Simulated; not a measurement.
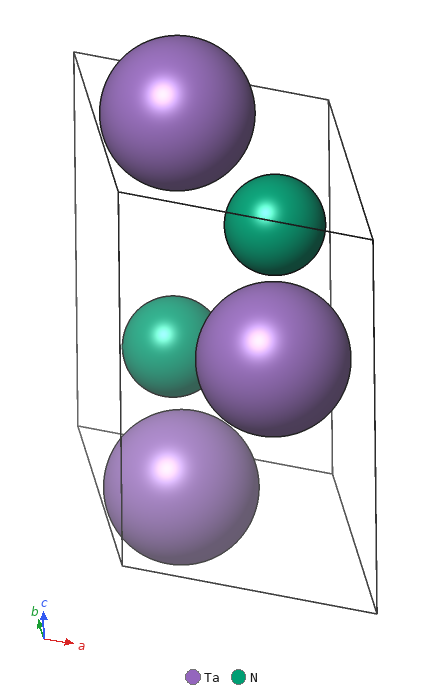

View from a general direction, drawn as a spheres-only model. The simulation cell is drawn as a box.

The program read this input:
```yaml
crystal:
  lattice:
    - [2.9578300575, 0.0305000109, -0.0141825051]
    - [-1.4525012446, 2.5767874715, -0.0141982576]
    - [-0.022971, -0.0398164, 4.853056]
  atoms:
    - { symbol: Ta, position: [0.347341884, 0.6612871225, 0.0076397759] }
    - { symbol: Ta, position: [0.6612871225, 0.347341884, 0.5076397759] }
    - { symbol: "N", position: [0.3219807618, 0.6693902317, 0.3773602241] }
    - { symbol: "N", position: [0.6693902317, 0.3219807618, 0.8773602241] }
basis:
  ecutwfc: 420
kpoints:
  mp_grid: { grid: [14, 14, 8] }
hamiltonian:
  xc: pbesol
scf:
  occupations: { method: gaussian, width: 0.1 }
output:
  forces: true
  stress: true
  eigenvalues: true
```

The calculation used an electronic-structure code, DFT PBEsol, scalar-relativistic, plane waves, PAW, with a cutoff energy of 420 eV, a 14×14×8 mesh of k-points, Gaussian smearing of 0.1 eV, no spin polarisation.

How large a gap does the method give, if there is one?

Answer. No gap: in this calculation bands cross the Fermi level.

What pressure does the calculation give for this cell?

Answer. The computed pressure is 179.6 GPa (compressed: it would expand). The stress isn't hydrostatic: its largest component is 194.6 GPa in size.

The cell started as a structure as deposited in the Crystallography Open Database. The cell was then strained or its atoms displaced on purpose. The program was used for an electronic-structure calculation on it.

At this level of theory the cell isn't at rest (compressed, at 180 GPa and force components up to 1.8 eV/Å), so its distances can differ from those at equilibrium, the more so the softer the solid.

Timing: the PBEsol single point behind this (4 atoms in its input) took 47 s on one thread (processor not recorded). The program was a development build.
